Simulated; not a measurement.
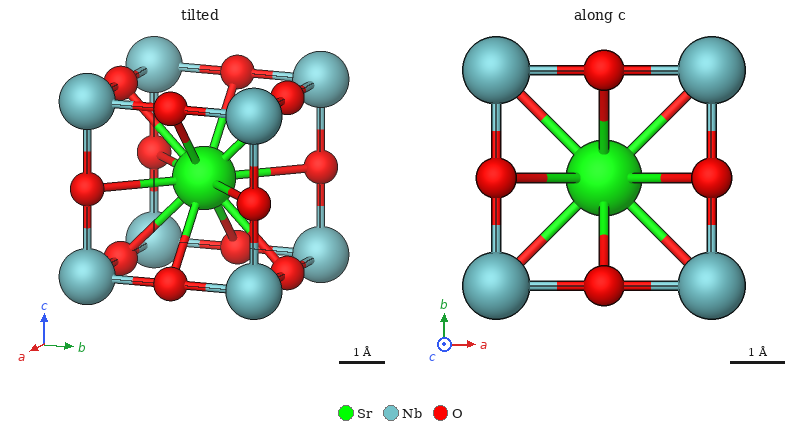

A ball-and-stick rendering, viewed slightly off an axis and along the c axis. Thin lines show the conventional unit cell, with boundary atoms drawn in all their periodic places. Cell: a = 4.06 Å, b = 4.06 Å, c = 4.06 Å, α = 90.00°, β = 90.00°, γ = 90.00°.

Origin of the cell: a structure listed in the Materials Project. Earlier steps of the study may have refined or changed the cell and positions. A calculation with the program used it as input.

Caption:

Answer. The stoichiometry is SrNbO$_{3}$. The atoms follow space group Pm-3m (No. 221); the Bravais lattice is primitive cubic. This arrangement goes by the name cubic perovskite. Cell content: 1 Sr, 1 Nb, 3 O, that is 1 formula unit. About every Sr there are twelve O in a cuboctahedral arrangement at about 2.9 Å. Nb bonds to six O in an octahedral arrangement at about 2.0 Å. O bonds to four Sr and two Nb in a distorted octahedral arrangement (about 2.9 Å to Sr, 2.0 Å to Nb). The bonds build a three-dimensional framework.

The numbers come from DFT PBE, scalar-relativistic, plane waves, PAW, using 420 eV cutoff, k-mesh 10×10×10, Gaussian smearing of 0.1 eV, no spin polarisation.

Metal or not?

Answer. No gap: in this calculation bands cross the Fermi level.

Predict the Bader charges.

Answer. Sr +1.60 e; Nb +2.37 e; O -1.32 e.

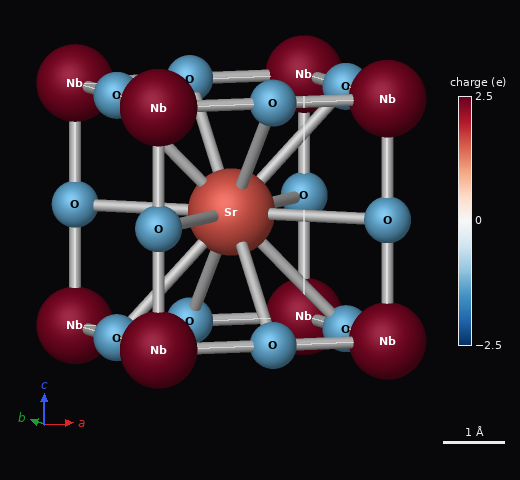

The atoms coloured by those charges. The run's cell of 5 atoms is drawn.

Is the structure relaxed at this level of theory?

Answer. Yes. All forces vanish to within 0.01 eV/Å. The pressure is 0.0 GPa, close to zero.

Run time: the PBE single point behind this (5 atoms in its input) needed 48 s on one thread of Arm Neoverse V2. The command was `dft run input.yaml --threads 1 --pin off --max-ram 2560MiB --backend cpu --events-out ev --progress --plain --runs-dir out`. The host was shared with other jobs. The program was a development build.
